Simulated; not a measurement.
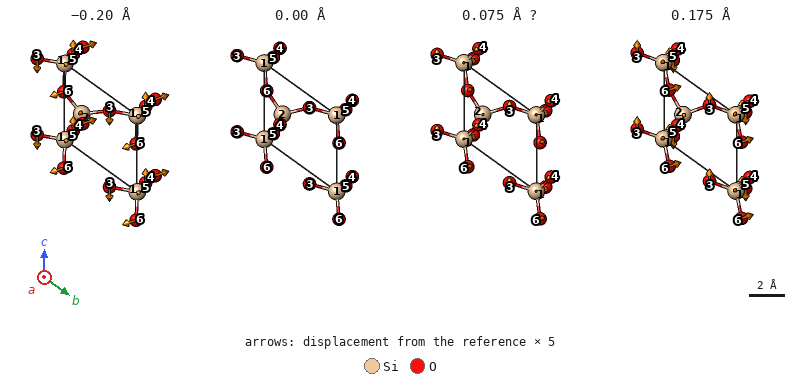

A scan of a crystal of SiO2 (I-42d): a normal mode at the zone centre is frozen in with the cell fixed, the amplitude being the largest displacement of an atom. The picture is a ball-and-stick view of the cell of the calculation, seen along the a axis. Orange arrows: displacements from the reference.

Level of theory: DFT PBE, scalar-relativistic, plane waves, PAW. (plane-wave cutoff 420 eV; k-point mesh 6 × 6 × 6; occupations gaussian; smearing width 0.05 eV; no spin polarisation). Energies (free energies at the smearing named) are counted from the relaxed crystal.

```json
{"largest displacement (Å)": "−0.200", "energy change (meV/cell)": "848"}
{"largest displacement (Å)": "−0.100", "energy change (meV/cell)": "212"}
{"largest displacement (Å)": "0.000", "energy change (meV/cell)": "0"}
{"largest displacement (Å)": "0.025", "energy change (meV/cell)": "13"}
{"largest displacement (Å)": "0.050", "energy change (meV/cell)": "53"}
{"largest displacement (Å)": "0.075", "energy change (meV/cell)": "?"}
{"largest displacement (Å)": "0.125", "energy change (meV/cell)": "331"}
{"largest displacement (Å)": "0.150", "energy change (meV/cell)": "476"}
{"largest displacement (Å)": "0.175", "energy change (meV/cell)": "649"}
```

Question: Fill in the missing row.

Answer: A straight line between the two neighbours gives 146 meV/cell. A cubic through the four nearest rows (0.025, 0.050, 0.125, 0.150) gives, with Lagrange weights, (−0.3000)(13) + (1.0000)(53) + (0.5000)(331) + (−0.2000)(476) = 119 meV/cell. The calculation gives 119 meV/cell, so the cubic is right to the digits shown and the straight line 27 meV/cell too high, as the curve bends upwards here.

The whole profile:

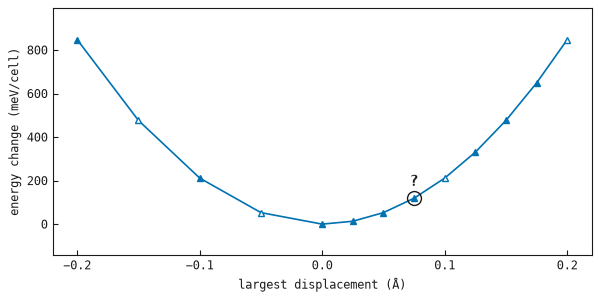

Wall times, where recorded: PBE single point (9 runs, 6 atoms), 3.7 to 5.5 s each on 1 to 2 threads; PBE phonon run, 47 s on 2 threads. They ran on Arm Neoverse V2. Launch command of the longest: `dft run input.yaml --threads 2 --pin off --max-ram 5120MiB --backend cpu --events-out ev --progress --plain --runs-dir out`. This isn't a like-for-like benchmark. The hosts were shared with other jobs. The program was a development build.
